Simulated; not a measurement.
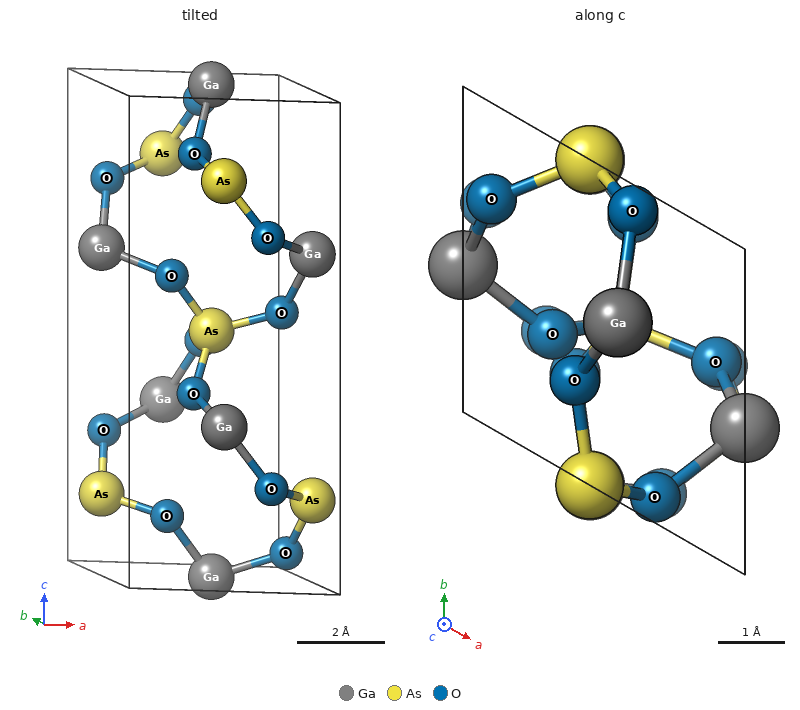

A ball-and-stick rendering, viewed slightly off an axis and along the c axis. The parallelepiped is the conventional unit cell.

GaAsO4, space group P3_121 (No. 152), a = 4.998 Å, b = 4.998 Å, c = 11.438 Å, α = 90.00°, β = 90.00°, γ = 120.00°. The starting point was a structure listed in the Materials Project. Earlier steps of the study may have refined or changed the cell and positions. It went into a calculation with the program.

This one geometry was computed with an electronic-structure code (DFT, plane waves, PAW) at five levels of theory: PBE with spin-orbit coupling, r2SCAN, HSE06, PBE0 and PBE. It was relaxed beforehand with r2SCAN.

Question: Which level gives the highest pressure at this volume, and what does that say about its equilibrium volume?

Answer: Highest: PBE with spin-orbit coupling (6.5 GPa) and PBE (6.5 GPa), which points to the largest equilibrium volume. Lowest, with the smallest volume: r2SCAN (0.0 GPa), HSE06 (-0.1 GPa) and PBE0 (-0.2 GPa). Levels within 0.5 GPa of each other can't be told apart.

Question: How does the band gap change with the level of theory?

Answer: PBE with spin-orbit coupling: a gap of 3.52 eV, indirect; PBE: a gap of 3.52 eV, indirect; r2SCAN: a gap of 4.14 eV, indirect; HSE06: a gap of 5.41 eV, indirect; PBE0: a gap of 6.15 eV, indirect.

Question: Collect the results in a table.

Answer:
| level | cutoff (eV) | k-mesh of the run's cell | gap (eV) | pressure (GPa) |
| --- | --- | --- | --- | --- |
| PBE with spin-orbit coupling | 420 | 6×6×2 | 3.52 | 6.5 |
| r2SCAN | 500 | 6×6×2 | 4.14 | 0.0 |
| HSE06 | 420 | 6×6×2 | 5.41 | -0.1 |
| PBE0 | 420 | 6×6×2 | 6.15 | -0.2 |
| PBE | 420 | 6×6×2 | 3.52 | 6.5 |

Gaps are taken on the k-mesh, the band path or extra points of each run.

Timing: 5 timed runs behind this (inputs of 18 atoms) took 9.8 s to 3.7 min of wall time each (median 11 s), on one NVIDIA H100 GPU, with 2 threads of AMD EPYC 7R13 (Zen 3). Of these: PBE band structure, 9.8 s; r2SCAN single point, 9.8 s; HSE06 single point, 3.5 min; PBE0 single point, 3.7 min. The times give a sense of scale, and aren't a controlled comparison. The hosts were shared with other jobs. The program was a development build.
